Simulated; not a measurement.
# Geometry relaxation of SrTiO3 (part 3 of 3)

SrTiO3 (I4/mcm, 10 atoms in the cell); DFT PBEsol, scalar-relativistic, plane waves, PAW, no spin polarisation; cutoff 420 eV, 8×8×8 k-mesh, Gaussian smearing of 0.02 eV. The structure derives from an entry of the Crystallography Open Database.

Geometry of the input (Å; fractional positions):
```
-2.7555  2.7555  3.8980
2.7555  -2.7555  3.8980
2.7555  2.7555  -3.8980
Sr 0.7500  0.2500  0.5000
Sr 0.2500  0.7500  0.5000
Ti 0.0000  0.0000  0.0000
Ti 0.5000  0.5000  0.0000
O  0.2500  0.2500  0.0000
O  0.7500  0.7500  0.0000
O  0.7451  0.2451  0.9902
O  0.2451  0.2549  0.5000
O  0.2549  0.7549  0.0098
O  0.7549  0.7451  0.5000
```

### Trajectory as extended XYZ, continued
```
10
Lattice="-2.7508 2.7508 3.8916 2.7508 -2.7508 3.8916 2.7508 2.7508 -3.8916" Properties=species:S:1:pos:R:3:forces:R:3 step=3 energy=-15314.48996 pressure_GPa=0.07
Sr    0.0000    2.7508    1.9458    0.0000   0.0000   0.0000
Sr    2.7508    0.0000    1.9458    0.0000   0.0000   0.0000
Ti    0.0000    0.0000    0.0000    0.0000   0.0000   0.0000
Ti    0.0000    0.0000    3.8916    0.0000   0.0000   0.0000
O     0.0000    0.0000    1.9458    0.0000   0.0000   0.0000
O     0.0000    0.0000    5.8374    0.0000   0.0000   0.0000
O     1.3429    4.0937    0.0000   -0.0124  -0.0124   0.0000
O     1.4079    1.3429    0.0000    0.0124  -0.0124   0.0000
O     1.4079   -1.3429    3.8916    0.0124   0.0124   0.0000
O     1.3429    1.4079    3.8916   -0.0124   0.0124   0.0000
10
Lattice="-2.7506 2.7506 3.8921 2.7506 -2.7506 3.8921 2.7506 2.7506 -3.8921" Properties=species:S:1:pos:R:3:forces:R:3 step=4 energy=-15314.49042 pressure_GPa=0.07
Sr    0.0000    2.7506    1.9461    0.0000   0.0000   0.0000
Sr    2.7506    0.0000    1.9461    0.0000   0.0000   0.0000
Ti    0.0000    0.0000    0.0000    0.0000   0.0000   0.0000
Ti    0.0000    0.0000    3.8921    0.0000   0.0000   0.0000
O     0.0000    0.0000    1.9461    0.0000   0.0000   0.0000
O     0.0000    0.0000    5.8382    0.0000   0.0000   0.0000
O     1.3386    4.0891    0.0000   -0.0138  -0.0138   0.0000
O     1.4120    1.3386    0.0000    0.0138  -0.0138   0.0000
O     1.4120   -1.3386    3.8921    0.0138   0.0138   0.0000
O     1.3386    1.4120    3.8921   -0.0138   0.0138   0.0000
10
Lattice="-2.7503 2.7503 3.8926 2.7503 -2.7503 3.8926 2.7503 2.7503 -3.8926" Properties=species:S:1:pos:R:3:forces:R:3 step=5 energy=-15314.49088 pressure_GPa=0.08
Sr    0.0000    2.7503    1.9463    0.0000   0.0000   0.0000
Sr    2.7503    0.0000    1.9463    0.0000   0.0000   0.0000
Ti    0.0000    0.0000    0.0000    0.0000   0.0000   0.0000
Ti    0.0000    0.0000    3.8926    0.0000   0.0000   0.0000
O     0.0000    0.0000    1.9463    0.0000   0.0000   0.0000
O     0.0000    0.0000    5.8389    0.0000   0.0000   0.0000
O     1.3347    4.0850    0.0000   -0.0150  -0.0150   0.0000
O     1.4156    1.3347    0.0000    0.0150  -0.0150   0.0000
O     1.4156   -1.3347    3.8926    0.0150   0.0150   0.0000
O     1.3347    1.4156    3.8926   -0.0150   0.0150   0.0000
10
Lattice="-2.7500 2.7500 3.8931 2.7500 -2.7500 3.8931 2.7500 2.7500 -3.8931" Properties=species:S:1:pos:R:3:forces:R:3 step=6 energy=-15314.49143 pressure_GPa=0.09
Sr    0.0000    2.7500    1.9466    0.0000   0.0000   0.0000
Sr    2.7500    0.0000    1.9466    0.0000   0.0000   0.0000
Ti    0.0000    0.0000    0.0000    0.0000   0.0000   0.0000
Ti    0.0000    0.0000    3.8931    0.0000   0.0000   0.0000
O     0.0000    0.0000    1.9466    0.0000   0.0000   0.0000
O     0.0000    0.0000    5.8397    0.0000   0.0000   0.0000
O     1.3303    4.0803    0.0000   -0.0162  -0.0162   0.0000
O     1.4197    1.3303    0.0000    0.0162  -0.0162   0.0000
O     1.4197   -1.3303    3.8931    0.0162   0.0162   0.0000
O     1.3303    1.4197    3.8931   -0.0162   0.0162   0.0000
10
Lattice="-2.7496 2.7496 3.8938 2.7496 -2.7496 3.8938 2.7496 2.7496 -3.8938" Properties=species:S:1:pos:R:3:forces:R:3 step=7 energy=-15314.49229 pressure_GPa=0.09
Sr    0.0000    2.7496    1.9469    0.0000   0.0000   0.0000
Sr    2.7496    0.0000    1.9469    0.0000   0.0000   0.0000
Ti    0.0000    0.0000    0.0000    0.0000   0.0000   0.0000
Ti    0.0000    0.0000    3.8938    0.0000   0.0000   0.0000
O     0.0000    0.0000    1.9469    0.0000   0.0000   0.0000
O     0.0000    0.0000    5.8407    0.0000   0.0000   0.0000
O     1.3241    4.0736    0.0000   -0.0178  -0.0178   0.0000
O     1.4255    1.3241    0.0000    0.0178  -0.0178   0.0000
O     1.4255   -1.3241    3.8938    0.0178   0.0178   0.0000
O     1.3241    1.4255    3.8938   -0.0178   0.0178   0.0000
10
Lattice="-2.7477 2.7477 3.8973 2.7477 -2.7477 3.8973 2.7477 2.7477 -3.8973" Properties=species:S:1:pos:R:3:forces:R:3 step=8 energy=-15314.49754 pressure_GPa=0.08
Sr    0.0000    2.7477    1.9487    0.0000   0.0000   0.0000
Sr    2.7477    0.0000    1.9487    0.0000   0.0000   0.0000
Ti    0.0000    0.0000    0.0000    0.0000   0.0000   0.0000
Ti    0.0000    0.0000    3.8973    0.0000   0.0000   0.0000
O     0.0000    0.0000    1.9487    0.0000   0.0000   0.0000
O     0.0000    0.0000    5.8460    0.0000   0.0000   0.0000
O     1.2911    4.0388    0.0000   -0.0211  -0.0211   0.0000
O     1.4566    1.2911    0.0000    0.0211  -0.0211   0.0000
O     1.4566   -1.2911    3.8973    0.0211   0.0211   0.0000
O     1.2911    1.4566    3.8973   -0.0211   0.0211   0.0000
10
Lattice="-2.7310 2.7310 3.8812 2.7310 -2.7310 3.8812 2.7310 2.7310 -3.8812" Properties=species:S:1:pos:R:3:forces:R:3 step=9 energy=-15314.45590 pressure_GPa=2.49 accepted=F
Sr    0.0000    2.7310    1.9406    0.0000   0.0000   0.0000
Sr    2.7310    0.0000    1.9406    0.0000   0.0000   0.0000
Ti    0.0000    0.0000    0.0000    0.0000   0.0000   0.0000
Ti    0.0000    0.0000    3.8812    0.0000   0.0000   0.0000
O     0.0000    0.0000    1.9406    0.0000   0.0000   0.0000
O     0.0000    0.0000    5.8218    0.0000   0.0000   0.0000
O     1.1476    3.8786    0.0000    0.1476   0.1476   0.0000
O     1.5834    1.1476    0.0000   -0.1476   0.1476   0.0000
O     1.5834   -1.1476    3.8812   -0.1476  -0.1476   0.0000
O     1.1476    1.5834    3.8812    0.1476  -0.1476   0.0000
10
Lattice="-2.7450 2.7450 3.9028 2.7450 -2.7450 3.9028 2.7450 2.7450 -3.9028" Properties=species:S:1:pos:R:3:forces:R:3 step=10 energy=-15314.50325 pressure_GPa=-0.02
Sr    0.0000    2.7450    1.9514    0.0000   0.0000   0.0000
Sr    2.7450    0.0000    1.9514    0.0000   0.0000   0.0000
Ti    0.0000    0.0000    0.0000    0.0000   0.0000   0.0000
Ti    0.0000    0.0000    3.9028    0.0000   0.0000   0.0000
O     0.0000    0.0000    1.9514    0.0000   0.0000   0.0000
O     0.0000    0.0000    5.8542    0.0000   0.0000   0.0000
O     1.2447    3.9896    0.0000   -0.0048  -0.0048   0.0000
O     1.5003    1.2447    0.0000    0.0048  -0.0048   0.0000
O     1.5003   -1.2447    3.9028    0.0048   0.0048   0.0000
O     1.2447    1.5003    3.9028   -0.0048   0.0048   0.0000
10
Lattice="-2.7438 2.7438 3.9047 2.7438 -2.7438 3.9047 2.7438 2.7438 -3.9047" Properties=species:S:1:pos:R:3:forces:R:3 step=11 energy=-15314.50336 pressure_GPa=-0.05 accepted=F
Sr    0.0000    2.7438    1.9524    0.0000   0.0000   0.0000
Sr    2.7438    0.0000    1.9524    0.0000   0.0000   0.0000
Ti    0.0000    0.0000    0.0000    0.0000   0.0000   0.0000
Ti    0.0000    0.0000    3.9047    0.0000   0.0000   0.0000
O     0.0000    0.0000    1.9524    0.0000   0.0000   0.0000
O     0.0000    0.0000    5.8571    0.0000   0.0000   0.0000
O     1.2301    3.9739    0.0000    0.0067   0.0067   0.0000
O     1.5138    1.2301    0.0000   -0.0067   0.0067   0.0000
O     1.5138   -1.2301    3.9047   -0.0067  -0.0067   0.0000
O     1.2301    1.5138    3.9047    0.0067  -0.0067   0.0000
10
Lattice="-2.7443 2.7443 3.9038 2.7443 -2.7443 3.9038 2.7443 2.7443 -3.9038" Properties=species:S:1:pos:R:3:forces:R:3 step=12 energy=-15314.50349 pressure_GPa=-0.02
Sr    0.0000    2.7443    1.9519    0.0000   0.0000   0.0000
Sr    2.7443    0.0000    1.9519    0.0000   0.0000   0.0000
Ti    0.0000    0.0000    0.0000    0.0000   0.0000   0.0000
Ti    0.0000    0.0000    3.9038    0.0000   0.0000   0.0000
O     0.0000    0.0000    1.9519    0.0000   0.0000   0.0000
O     0.0000    0.0000    5.8558    0.0000   0.0000   0.0000
O     1.2381    3.9824    0.0000   -0.0003  -0.0003   0.0000
O     1.5062    1.2381    0.0000    0.0003  -0.0003   0.0000
O     1.5062   -1.2381    3.9038    0.0003   0.0003   0.0000
O     1.2381    1.5062    3.9038   -0.0003   0.0003   0.0000
10
Lattice="-2.7443 2.7443 3.9038 2.7443 -2.7443 3.9038 2.7443 2.7443 -3.9038" Properties=species:S:1:pos:R:3:forces:R:3 step=13 energy=-15314.50052 pressure_GPa=-0.06
Sr    0.0000    2.7443    1.9519    0.0000   0.0000   0.0000
Sr    2.7443    0.0000    1.9519    0.0000   0.0000   0.0000
Ti    0.0000    0.0000    0.0000    0.0000   0.0000   0.0000
Ti    0.0000    0.0000    3.9038    0.0000   0.0000   0.0000
O     0.0000    0.0000    1.9519    0.0000   0.0000   0.0000
O     0.0000    0.0000    5.8558    0.0000   0.0000   0.0000
O     1.2381    3.9824    0.0000   -0.0004  -0.0004   0.0000
O     1.5062    1.2381    0.0000    0.0004  -0.0004   0.0000
O     1.5062   -1.2381    3.9038    0.0004   0.0004   0.0000
O     1.2381    1.5062    3.9038   -0.0004   0.0004   0.0000
10
Lattice="-2.7435 2.7435 3.9043 2.7435 -2.7435 3.9043 2.7435 2.7435 -3.9043" Properties=species:S:1:pos:R:3:forces:R:3 step=14 energy=-15314.50073 pressure_GPa=0.01
Sr    0.0000    2.7435    1.9522    0.0000   0.0000   0.0000
Sr    2.7435    0.0000    1.9522    0.0000   0.0000   0.0000
Ti    0.0000    0.0000    0.0000    0.0000   0.0000   0.0000
Ti    0.0000    0.0000    3.9043    0.0000   0.0000   0.0000
O     0.0000    0.0000    1.9522    0.0000   0.0000   0.0000
O     0.0000    0.0000    5.8565    0.0000   0.0000   0.0000
O     1.2365    3.9801    0.0000    0.0000   0.0000   0.0000
O     1.5070    1.2365    0.0000    0.0000   0.0000   0.0000
O     1.5070   -1.2365    3.9043    0.0000   0.0000   0.0000
O     1.2365    1.5070    3.9043    0.0000   0.0000   0.0000
10
Lattice="-2.7435 2.7435 3.9043 2.7435 -2.7435 3.9043 2.7435 2.7435 -3.9043" Properties=species:S:1:pos:R:3:forces:R:3 step=15 energy=-15314.50050 pressure_GPa=0.01
Sr    0.0000    2.7435    1.9522    0.0000   0.0000   0.0000
Sr    2.7435    0.0000    1.9522    0.0000   0.0000   0.0000
Ti    0.0000    0.0000    0.0000    0.0000   0.0000   0.0000
Ti    0.0000    0.0000    3.9043    0.0000   0.0000   0.0000
O     0.0000    0.0000    1.9522    0.0000   0.0000   0.0000
O     0.0000    0.0000    5.8565    0.0000   0.0000   0.0000
O     1.2365    3.9801    0.0000    0.0000   0.0000   0.0000
O     1.5070    1.2365    0.0000    0.0000   0.0000   0.0000
O     1.5070   -1.2365    3.9043    0.0000   0.0000   0.0000
O     1.2365    1.5070    3.9043    0.0000   0.0000   0.0000
```

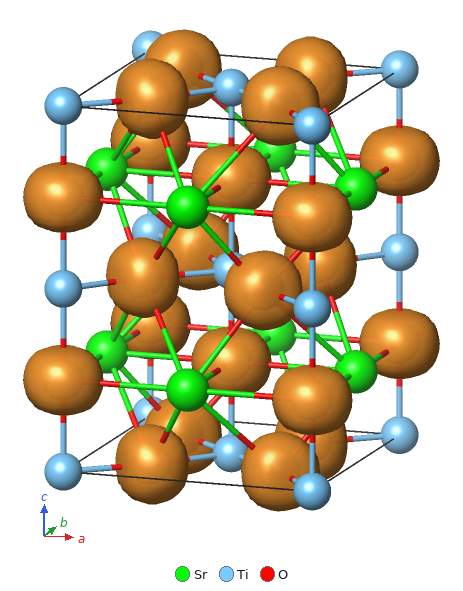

Isosurface of the electron localisation function at 0.75 (orange), seen slightly off an axis. Core shells and regions of very low density are left out. Sticks mark near contacts. The outline is the cell set on symmetry axes. Profiles from the grid: Ti–O (1.95 Å): the ELF is about 0.20 at the midpoint. Sr–O (2.62 Å): the ELF peaks at about 0.80 in the valence shell of O, 0.7 Å from its nucleus, and drops to about 0.05 between the two atoms, which marks a contact without a shared pair. In a PAW calculation such maps are meaningful between the atoms, not at the nuclei.

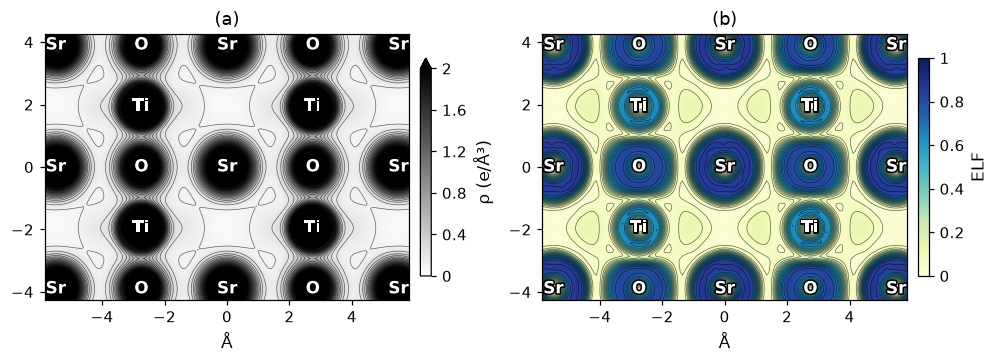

(a) valence pseudo-density; (b) electron localisation function on the (010) plane of the conventional cell. Atoms in the plane: Sr, Ti and O. Ti–O (1.95 Å): ρ at the midpoint is about 0.71 e/Å³; the ELF is about 0.20 at the midpoint. Sr–O (2.74 Å): ρ at the midpoint is about 0.15 e/Å³; the ELF is about 0.05 at the midpoint (a largely ionic contact). Away from the nuclei the density in this plane falls to 0.04 e/Å³ at its lowest. The strong features right at Sr and Ti lie inside the PAW spheres (semicore, d or f shells) and say nothing about bonding.

### Key numbers

| quantity | value |
| --- | --- |
| outcome | converged |
| space group (tolerance 0.01 Å) | I4/mcm (140) |
| electrons treated | 80 |
| free energy | −15314.5005 eV |
| Fermi energy | 10.901 eV |
| gap on the k-point mesh | 1.97 eV |
| pressure | 0.01 GPa |
| final volume | 117.55 Å³ |
| largest force (length of the vector) at the end | under 0.001 eV/Å |
| final cell | a = 5.504 Å, b = 5.504 Å, c = 5.504 Å, α = 120.21°, β = 120.21°, γ = 89.64° |
| hardware | 4 threads of AMD EPYC (Zen 3), 189 GiB of memory available, shared host |
| wall time | 3.8 min (CPU time 13 min) |
| peak memory | 0.7 GiB |
